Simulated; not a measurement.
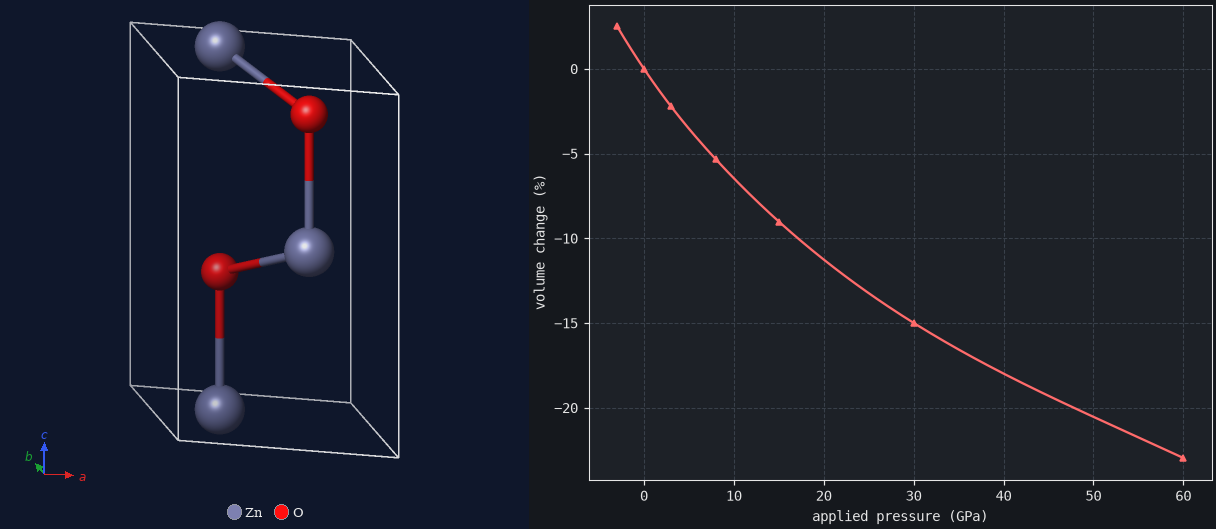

The picture above shows the volume change against applied pressure for ZnO, space group P6_3mc (No. 186). The conventional cell is drawn beside the plot.

Starting cell:
```
Zn O
1.0
     3.27940    0.00000    0.00000
    -1.63970    2.84000    0.00000
     0.00000    0.00000    5.29320
Zn O
2 2
Direct
  0.66667 0.33333 0.50060
  0.33333 0.66667 0.00060
  0.66667 0.33333 0.87970
  0.33333 0.66667 0.37970
```

Calculation: volume, enthalpy and cell of a crystal along a series of hydrostatic pressures at zero temperature, keeping its symmetry; changes are against the given cell; the k mesh follows the cell and the gap; plane waves with PAW datasets, Γ-centred k mesh. Level: PBE, no spin polarisation.

wave cutoff 420 eV; occupations Gaussian; k mesh at zero pressure 12×12×6; smearing width at zero pressure 0.02 eV.

From this curve and the settings, what does the calculation give for the band gap, change of a and change of c at the same points?

The band gap stays open and runs from 0.707 eV at applied pressure −3 GPa to 1.098 eV at 60 GPa. The change of a falls from 0.83 % at applied pressure −3 GPa to −8.31 % at 60 GPa. The change of c falls from 0.85 % at applied pressure −3 GPa to −8.37 % at 60 GPa.

```tsv
applied pressure (GPa)	band gap (eV)	change of a (%)	change of c (%)
-3	0.707	0.83	0.85
0	0.744	0.00	0.00
3	0.777	-0.74	-0.74
8	0.823	-1.81	-1.83
15	0.878	-3.09	-3.12
30	0.971	-5.25	-5.30
60	1.098	-8.31	-8.37
```

Timing: 7 timed runs behind this (inputs of 4 atoms) needed 13 to 19 s of wall time each (median 16 s), on 1 to 4 threads of Arm Neoverse V1 or Intel Xeon 6975P-C (Granite Rapids). Among them: PBE cell relaxation, 13 s on 4 threads. Launch command of the longest: `dft run input.yaml --threads 1 --pin off --max-ram 2560MiB --backend cpu --events-out ev --progress --plain --runs-dir out`. The hosts were shared, and the program was a development build.
